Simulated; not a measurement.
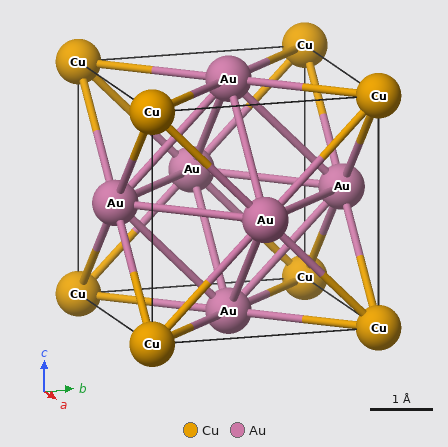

The crystal in a ball-and-stick representation, seen slightly off an axis. The parallelepiped is the conventional unit cell.

**Count the atoms and give the formula.**

CuAu₃. The cell holds 1 Cu, 3 Au, counting shared atoms by their share.

**Which of the Bravais lattices applies?**

Primitive cubic.

**Which space group does it belong to?**

Pm-3m (No. 221), with Cu on 1a and Au on 3c.

**Structure type?**

Cu₃Au (L1₂) type.

**Describe the bonded network.**

The bonds build a three-dimensional framework.

The cell started as a structure based on an entry of the Crystallography Open Database. The cell was then strained or its atoms displaced on purpose. A calculation with the program used it as input.

At this level of theory the cell isn't at rest (compressed, at 25 GPa), so its distances can differ from those at equilibrium, the more so the softer the solid.

Run time: the PBE single point behind this (4 atoms in its input) took 6.1 s on one thread (processor not recorded). The program was a development build.
